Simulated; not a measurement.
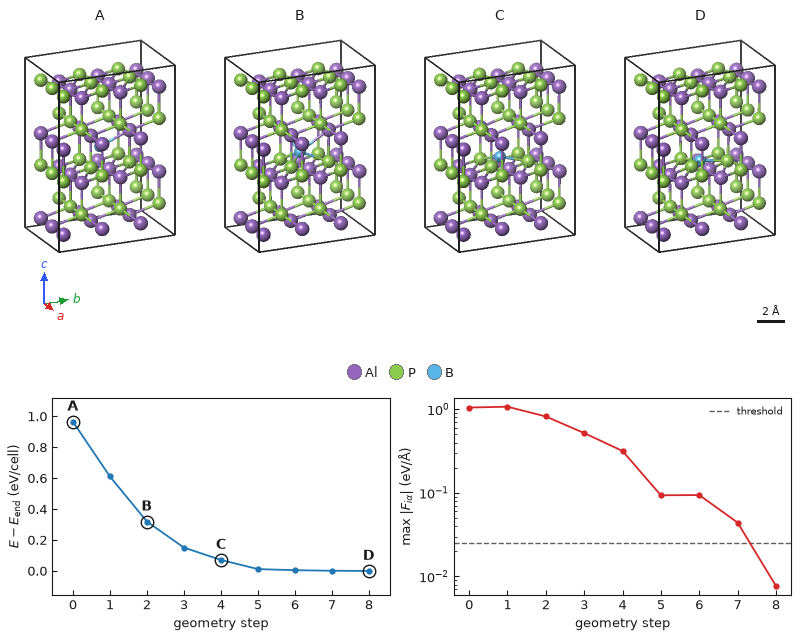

Frames of a relaxation of a defect cell of composition Al$_{36}$BP$_{36}$ (coarse preliminary run), marked on the history of the run. Style: ball-and-stick. Shown: the cell of the calculation (origin shifted), slightly off an axis.

Case: B interstitial, charge +0, atoms relaxed at the host's cell.

All numbers below come from DFT PBE, scalar-relativistic, plane waves, PAW. Set-up: plane-wave cutoff 420 eV; k-point mesh 1 × 1 × 1; occupations gaussian; smearing width 0.01 eV; collinear spin; atoms relaxed in a fixed cell; force threshold 0.025 eV/Å; at most 45 steps.

Describe the path.

Answer. The largest move is that of the B atom, 1.06 Å along −c. Largest moves by element: B 1.06 Å, P 0.18 Å, Al 0.08 Å. The cell stays as it was. Among the contacts that change: Al–B 2.517 → 3.159 Å, B–P 2.571 → 2.088 Å, Al–P 2.382 → 2.572 Å, Al–P 2.392 → 2.370 Å. New near contacts form, among them: B–P (2.57 → 2.09 Å). Among the angles between lasting bonds that change: P–Al–P 109.4° → 98.4°, Al–P–Al 109.4° → 103.7°, Al–P–Al 109.6° → 113.9°. The energy falls by 0.966 eV per cell of the calculation in 8 geometry steps. Largest force component: 1.1 eV/Å at the start, 0.0077 eV/Å at the end. Cost: 3.6 min on 4 threads of Arm Neoverse V1 (shared host), peak memory 2.1 GiB. From step 0 to 2: the B atom moves most (0.39 Å), energy −0.647 eV per cell of the calculation. From step 2 to 4: the B atom moves most (0.39 Å), energy −0.248 eV per cell of the calculation. From step 4 to 8: the B atom moves most (0.27 Å), energy −71.3 meV per cell of the calculation.

```json
{"step": "0", "E − E(0), meV/atom": "0.00", "largest force component, eV/Å": "1.0508"}
{"step": "1", "E − E(0), meV/atom": "-4.86", "largest force component, eV/Å": "1.0751"}
{"step": "2", "E − E(0), meV/atom": "-8.86", "largest force component, eV/Å": "0.8219"}
{"step": "3", "E − E(0), meV/atom": "-11.16", "largest force component, eV/Å": "0.5202"}
{"step": "4", "E − E(0), meV/atom": "-12.26", "largest force component, eV/Å": "0.3176"}
{"step": "5", "E − E(0), meV/atom": "-13.07", "largest force component, eV/Å": "0.0937"}
{"step": "6", "E − E(0), meV/atom": "-13.17", "largest force component, eV/Å": "0.0943"}
{"step": "7", "E − E(0), meV/atom": "-13.22", "largest force component, eV/Å": "0.0442"}
{"step": "8", "E − E(0), meV/atom": "-13.23", "largest force component, eV/Å": "0.0077"}
```
